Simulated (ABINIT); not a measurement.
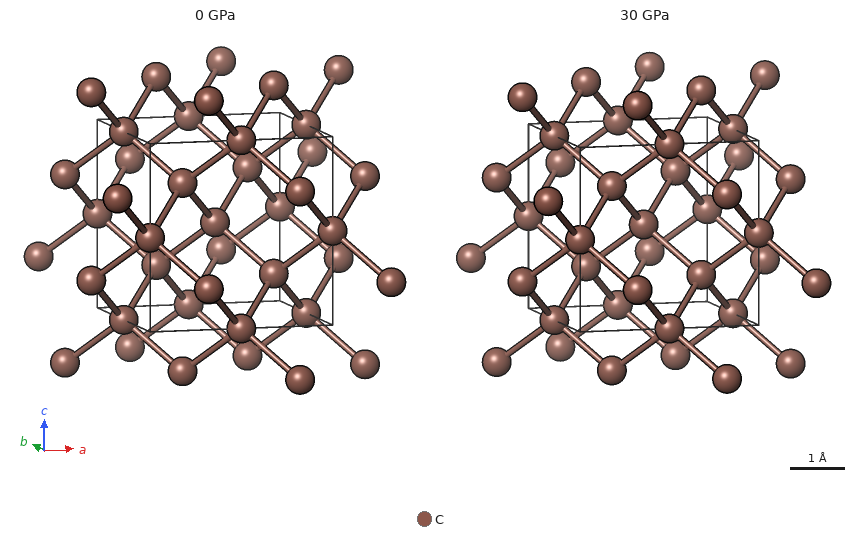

Solid C (set up in Fd-3m), relaxed (cell and atoms) at several target pressures. The picture shows the first and the last member. A ball-and-stick model of the conventional cell (4 times the calculation's cell), seen slightly off an axis. Lengths and directions refer to the drawn axes.

Computed with ABINIT 10.8.3: PBE, JTH PAW PBE v2.0. (plane-wave cutoff 517 eV; k-point mesh 13 × 13 × 13; occupations fermi-dirac; smearing width 0.05 eV; no spin polarisation)

```csv
pressure (GPa),volume (Å³/atom),a (Å)
0,5.686,3.570
5,?,?
10,5.562,3.544
20,5.449,3.519
30,5.346,3.497
```

Question: One row is withheld. What does the calculation give there?

Answer: Murnaghan's form V = V₀(1 + B′P/B₀)^(−1/B′), with V₀ = 5.686 Å³ from the row at zero pressure, fits the other rows with B₀ = 436 GPa and B′ = 3.50 (largest miss 0.000 Å³). At 5 GPa it gives 5.686 × (1 + 3.50 × 5/436)^(−1/3.50) = 5.622 Å³ per atom. The calculation gives 5.623 Å³/atom (a = 3.557 Å). The estimate is 0.001 Å³/atom too low. From the first member to the last: C–C 1.546 → 1.514 Å.

The whole series:

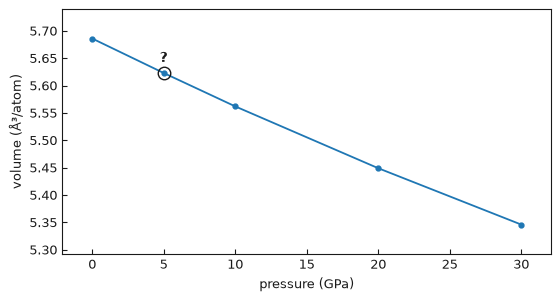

Whether another phase lies lower wasn't checked.

Cost: 5 timed runs behind this (PBE cell relaxation; inputs of 2 atoms) needed 19 to 27 s of wall time each (median 20 s), on one thread of Arm Neoverse V1. Launch command: `abinit run.abi > log 2>&1`. The hosts were shared with other jobs, which can slow a run.
